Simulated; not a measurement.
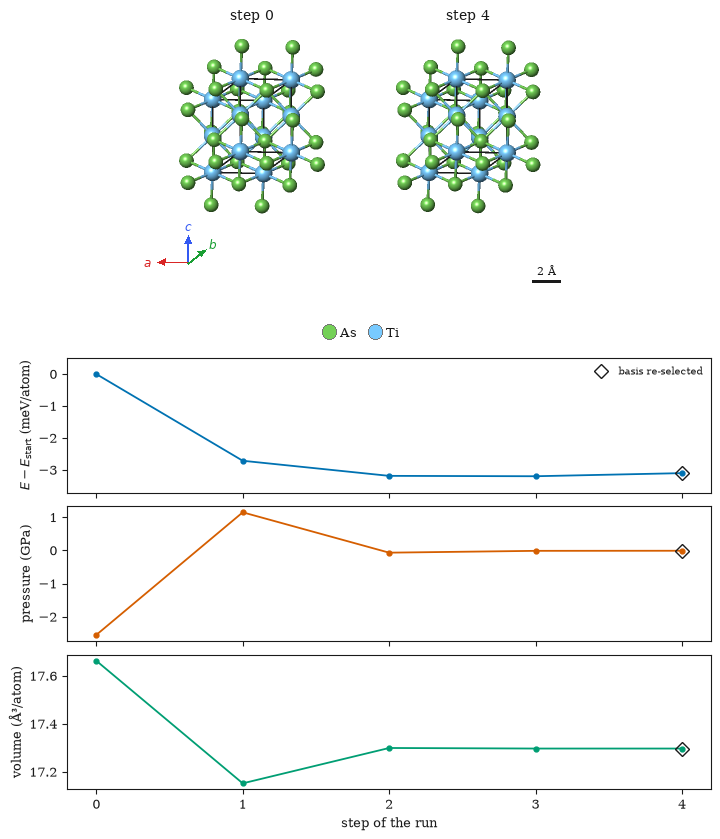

First and last geometry of a relaxation of a crystal of TiAs (set up in P6_3/mmc), with the history of the run. Style: ball-and-stick. Shown: the cell of the calculation, from a free direction.

The run lets cell and atoms move.

The calculation used an electronic-structure code, Kohn-Sham DFT of a periodic cell, HSE06, built-in PAW.

The input:
```yaml
crystal:
  lattice:
    - [3.6801875022, 0.0, 0.0]
    - [-1.8400937511, 3.1871358676, 0.0]
    - [0.0, 0.0, 6.02366704]
  atoms:
    - { symbol: As, position: [0.3333333333, 0.6666666667, 0.25] }
    - { symbol: As, position: [0.6666666667, 0.3333333333, 0.75] }
    - { symbol: Ti, position: [0.0, 0.0, 0.0] }
    - { symbol: Ti, position: [0.0, 0.0, 0.5] }
hamiltonian:
  xc: hse06
  pseudopotentials: { kind: paw }
kpoints:
  mp_grid: { grid: [6, 6, 4] }
scf:
  occupations: { method: fermi_dirac, width: 0.05 }
output:
  forces: true
  stress: true
  eigenvalues: true
  write_density: true
  write_potential: true
  elf: true
  volumetric_format: npy
relax:
  f_tol: 0.01
  max_steps: 40
  cell: { stress_tol: 0.05 }
```

### Read the history and describe the run.

It converged. The atoms keep their places relative to the cell (all moves are under 0.005 Å). Cell: a = b 3.680 → 3.645 Å (−1.0 %), c 6.024 → 6.014 Å (−0.2 %). Volume −2.1 %. Among the contacts that change: As–Ti 2.604 → 2.586 Å, Ti–Ti 3.012 → 3.007 Å. The space group stays P6_3/mmc (No. 194). Over 3 accepted moves (4 points after the start) the energy falls by 3.1 meV per atom. All forces vanish by symmetry, so only the cell relaxes. Pressure: −2.54 GPa at the start and −0.01 GPa at the end. The SCF was repeated once at an unchanged geometry on a basis and grid sized afresh for the cell, which shifted the energy by 0.1 meV per atom at most.

```csv
step,"E − E(0), meV/atom","pressure, GPa","volume, Å³/atom",note
0,0.00,-2.54,17.663,
1,-2.71,1.15,17.152,
2,-3.18,-0.07,17.300,
3,-3.20,-0.01,17.297,
4,-3.10,-0.01,17.297,"same geometry, new basis"
```

Run time: the HSE06 cell relaxation behind this (4 atoms in its input) took 2.3 min of wall time on one NVIDIA H100 GPU, with 2 threads of AMD EPYC 7R13 (Zen 3). The host was shared with other jobs. The program was a development build.
